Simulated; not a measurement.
The structure in question:

```
C O
1.0
     2.46554    0.00000    0.00000
    -1.23277    2.13415    0.00000
     0.00000    0.00000   33.74797
C O
11 1
Direct
  0.08331 0.16662 0.23502
  0.41669 0.83338 0.23502
  0.58331 0.16662 0.33575
  0.91669 0.83338 0.33575
  0.08334 0.16668 0.43633
  0.41666 0.83332 0.43633
  0.58324 0.16649 0.53660
  0.91676 0.83351 0.53660
  0.08327 0.16654 0.63762
  0.41673 0.83346 0.63762
  0.75000 0.50000 0.73137
  0.75000 0.50000 0.76498
```

Give a crystallographic description of this input.

The formula is C11O. Cell content 11 C, 1 O; Z = 1. Each O atom is coordinated by one C at 1.13 Å. The numbers of neighbours within bonding distance are C 1 to 3 (mean 2.8).

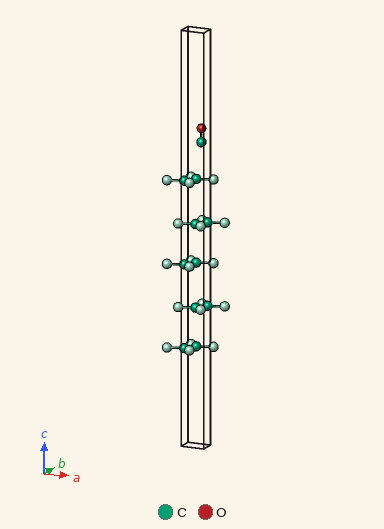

We look at a ball-and-stick model of the crystal slightly off an axis. The simulation cell is drawn as a box. Every bond is drawn to its end, so some atoms lie outside the box, in fainter colours.

The structure comes from a structure based on an entry of the Materials Project, from which, or from its relaxed cell, a slab was cut and an adsorbate added. The atoms were relaxed in a fixed cell with DFT PBE+D3(BJ), scalar-relativistic, plane waves, PAW, but for four held in place.

Run time: the PBE+D3(BJ) relaxation behind this (12 atoms in its input) took 4.5 min of wall time on one thread of AMD EPYC 9R45 (Zen 5), with a peak memory of 0.59 GiB. Launch command: `dft run input.yaml --threads 1 --pin off --max-ram 2560MiB --backend cpu --events-out ev --progress --plain --runs-dir out`. The host was shared with other jobs. The program was a development build.
